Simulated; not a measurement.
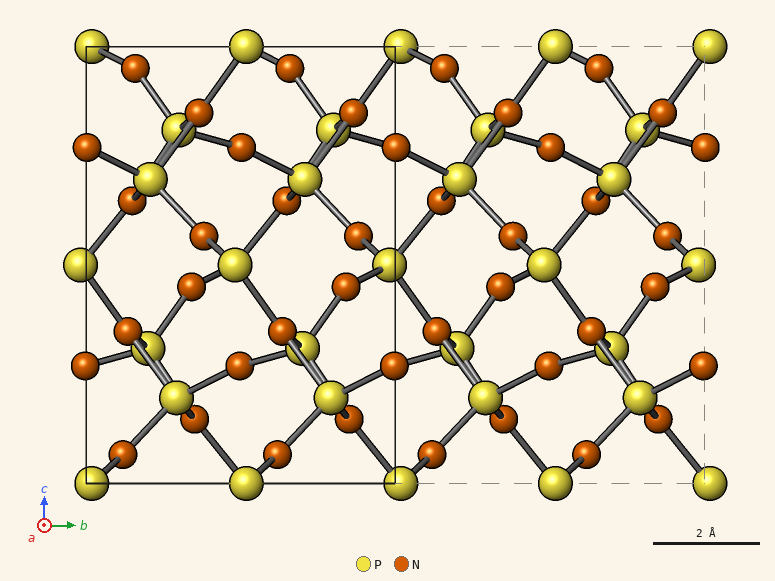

This ball-and-stick model is shown along the a axis. Shown are 1×2×1 repeats of the conventional unit cell, one of them outlined in solid lines.

Lattice parameters: a = 8.121 Å, b = 5.834 Å, c = 9.160 Å, α = 90.00°, β = 115.81°, γ = 90.00°.

Connected in the drawing: N–P up to 2.06 Å (cut-off distances).

The composition is P$_{3}$N$_{5}$.

Question: Which Bravais lattice does it have?

Answer: Base-centred monoclinic.

Question: Give the coordination environment of P.

Answer: Four N at about 1.5 to 1.7 Å.

Question: Is the bonded network molecular, chain-like, layered or three-dimensional?

Answer: The bonds build a three-dimensional framework.

Question: How many bonded neighbours has each element?

Answer: Within bonding distance, the neighbour counts come to N 2 to 3 (mean 2.4).

The initial geometry was a structure as deposited in the Crystallography Open Database. Earlier steps of the study may have refined or changed the cell and positions. An electronic-structure calculation with the program was run on it.

At this level of theory the cell isn't at rest (compressed, at 8 GPa and force components up to 3.4 eV/Å), so its distances can differ from those at equilibrium, the more so the softer the solid.

The PBE single point behind this (16 atoms in its input) took 17 s of wall time on one thread of Arm Neoverse V1, with a peak memory of 0.4 GiB. The command was `dft run input.yaml --threads 1 --pin off --max-ram 2560MiB --backend cpu --events-out ev --progress --plain --runs-dir out`. The host was shared with other jobs. The program was a development build.
